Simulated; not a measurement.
Given this structure:

```xyz
6
Lattice="5.2279 0.0000 0.0000 -2.6139 4.5275 0.0000 0.0000 0.0000 2.9081" Properties=species:S:1:pos:R:3 pbc="T T T"
Ta    0.0000    0.0000    0.0000
Ta    0.0000    3.0183    1.4540
Ta    2.6139    1.5092    1.4540
N     2.6139    0.0000    0.0000
N     1.3070    2.2637    0.0000
N    -1.3070    2.2637    0.0000
```

**Interpret the file: composition, symmetry and coordination.**

The structure is one of TaN. The space group is P6/mmm (No. 191); the lattice is primitive hexagonal. Cell content 3 Ta, 3 N; Z = 3. Within bonding distance, the neighbour counts come to Ta 8 to 11 (mean 10.0) and N 6. Some metal-metal contacts may not be counted.

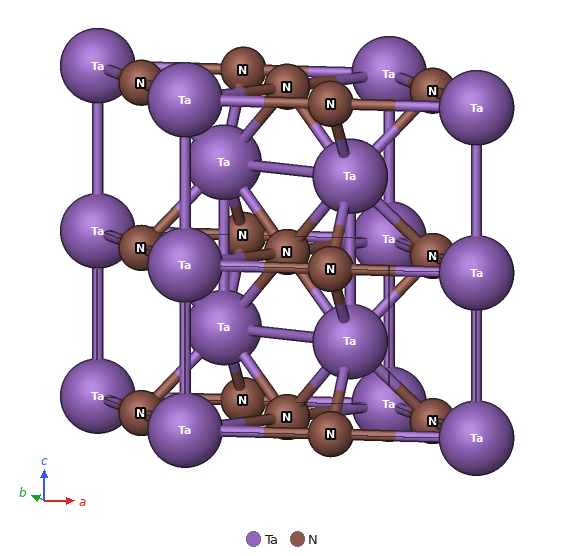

View slightly off an axis, drawn as a ball-and-stick model. The picture spans 1×1×2 cells, one conventional unit cell being drawn with solid lines.

The initial geometry was a structure as deposited in the Crystallography Open Database. It was relaxed with DFT PBEsol, scalar-relativistic, plane waves, PAW under a constraint or pressure on the cell, so some stress remains.

The run behind this (6 atoms in its input) took 3.9 min on one thread of Intel Xeon at 2.5 GHz (Skylake/Cascade Lake), with a peak memory of 0.54 GiB. The command was `dft run input.yaml --threads 1 --pin off --max-ram 2560MiB --backend cpu --events-out ev --progress --plain --runs-dir out`. The host was shared, so the time is rough. The program was a development build.
